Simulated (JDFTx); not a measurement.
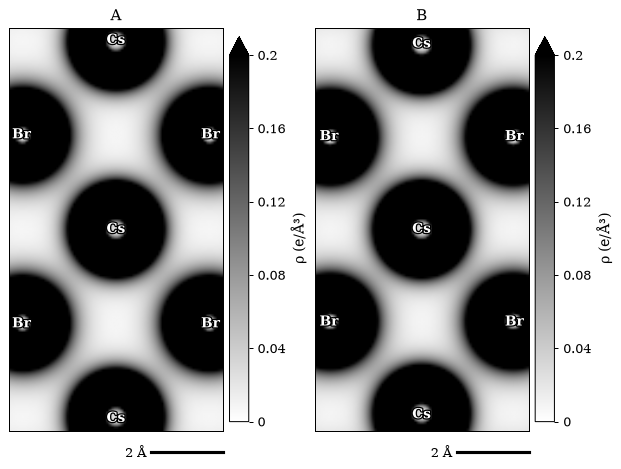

CsBr. The valence charge density (pseudo) of two cells that differ in size, on the (011) plane of each (indices in the axes of the calculation cell), at one length scale and on one colour scale: A has 52.0 Å³ an atom and B 49.1.

These are results of JDFTx, Kohn-Sham DFT of a periodic cell, PBE, PseudoDojo-SR-PBE-0.5-standard, not measurements.

The density is the valence pseudo-density of a pseudopotential calculation; it isn't the true density close to the nuclei.

**What changes from the larger cell to the smaller?**

From the larger cell to the smaller, the shortest Cs–Br contact goes from 3.73 to 3.66 Å, and the density at its midpoint from 0.06 to 0.07 e/Å³; the pressure goes from −0.3 to 0.3 GPa; the Kohn–Sham gap goes from 4.2 eV to 4.3 eV.

Cost: of two timed runs behind this (PBE equation of state; inputs of 2 atoms), the shorter took 70 s of wall time and the longer 72 s, on one thread of Arm Neoverse V2. Launch command: `jdftx -c 1 -i CsBr.in -o CsBr.out`. The hosts were shared with other jobs.
